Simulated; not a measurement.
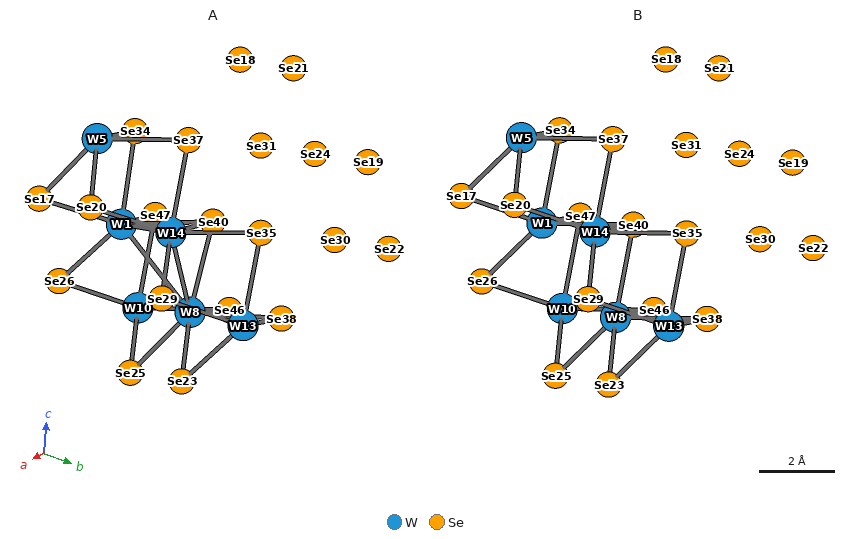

Two geometries of a defect cell of composition W₁₆Se₃₁, drawn at one scale. One is the start of a relaxation, the other its converged end. Style: ball-and-stick. Shown: the atoms within 5.0 Å of the atom that moves most (axes of the cell of the calculation (origin shifted)), slightly off an axis.

Method: DFT PBE+D3(BJ), scalar-relativistic, plane waves, PAW. Set-up: plane-wave cutoff 420 eV; k-point mesh 2 × 2 × 2; occupations gaussian; smearing width 0.01 eV; mesh shifted by (0.5, 0.5, 0.5); no spin polarisation; atoms relaxed in a fixed cell; force threshold 0.025 eV/Å; at most 45 steps.

### Which one is relaxed?

Structure A is the relaxed one. Case: Se vacancy (site h), charge +0, atoms relaxed at the host's cell. The largest move is that of Se40, 0.15 Å along [0 1 1]. Largest moves by element: Se 0.15 Å, W 0.14 Å. The lattice vectors keep their values. Near-neighbour distances that change, for instance: W1–W14 3.279 → 3.061 Å, W14–Se40 2.535 → 2.509 Å, W10–Se25 2.535 → 2.522 Å, W10–Se19 2.535 → 2.544 Å. Among the angles between lasting bonds that change: W1–Se40–W8 80.6° → 75.2°, Se17–W1–Se47 136.1° → 132.1°, Se17–W1–Se26 80.6° → 77.0°. The energy falls by 0.347 eV per cell of the calculation in 4 geometry steps. The largest force component goes from 0.88 to 0.0089 eV/Å. Cost: 17 min on 4 threads of Arm Neoverse V1 (shared host), peak memory 7.1 GiB.
